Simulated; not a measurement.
The coordinates of a crystal:

```
CELL_PARAMETERS angstrom
5.43845 0.00000 0.00000
0.00000 5.43845 0.00000
0.00000 0.00000 5.43845
ATOMIC_POSITIONS crystal
Ga 0.00000 0.00000 0.00000
P 0.25000 0.25000 0.25000
Ga 0.00000 0.50000 0.50000
P 0.25000 0.75000 0.75000
Ga 0.50000 0.00000 0.50000
P 0.75000 0.25000 0.75000
Ga 0.50000 0.50000 0.00000
P 0.75000 0.75000 0.25000
```

### Say what kind of structure these coordinates give.

It has the composition GaP. Space group: F-43m (No. 216). Lattice: face-centred cubic. This arrangement goes by the name zinc blende (sphalerite type). The cell has 8 atoms, namely 4 Ga, 4 P. The polyhedra are GaP4 tetrahedra; they share corners. Ga is coordinated by four P in a tetrahedral arrangement at 2.35 Å. P sits among four Ga in a tetrahedral arrangement at 2.35 Å. The bonds build a three-dimensional framework.

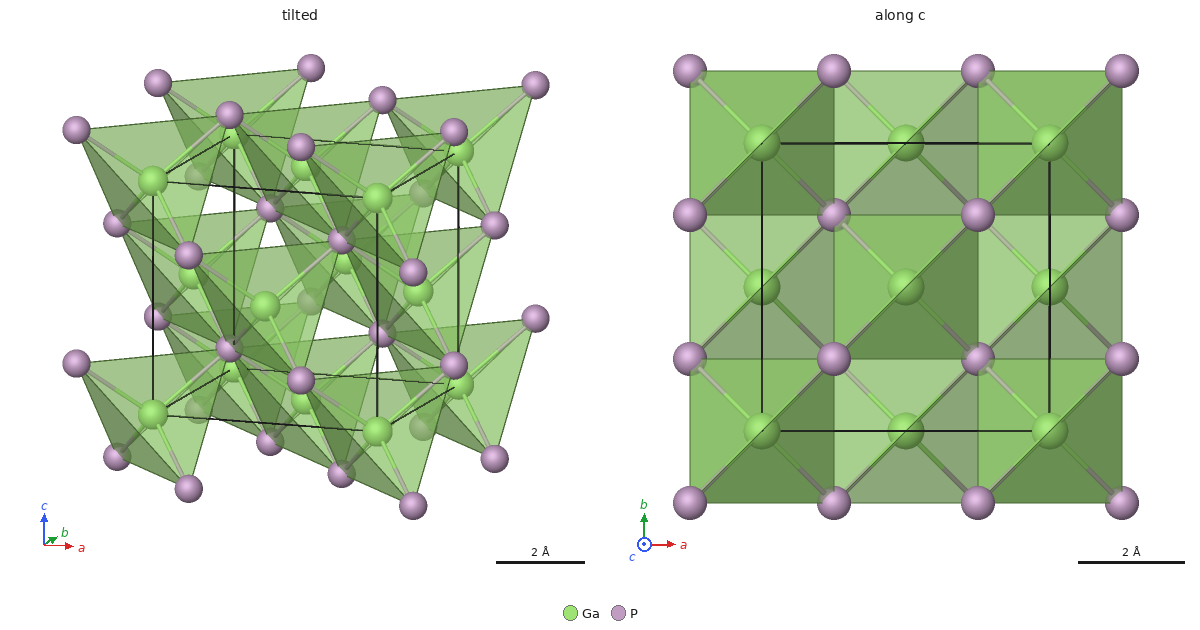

The image is a polyhedral drawing of a crystal, viewed slightly off an axis and along the c axis. The frame is the conventional unit cell; atoms at its boundary are shown with their periodic copies. A few atoms beyond the faces are included.

The model was built from a structure based on an entry of the Crystallography Open Database. Earlier steps of the study, as a rule a relaxation of our own, may have changed the cell and positions, so they can lie some per cent off the listed ones. It went into a calculation with the program.

Run time: a run of the PBEsol single point behind this (2 atoms in its input) took 5.7 s (wall time) on one thread of Intel Xeon Platinum 8488C (Sapphire Rapids), with a peak memory of 0.33 GiB. Command: `dft run input.yaml --threads 1 --pin off --max-ram 2560MiB --backend cpu --events-out ev --progress --plain --runs-dir out`. The host was shared with other jobs. The program was a development build.
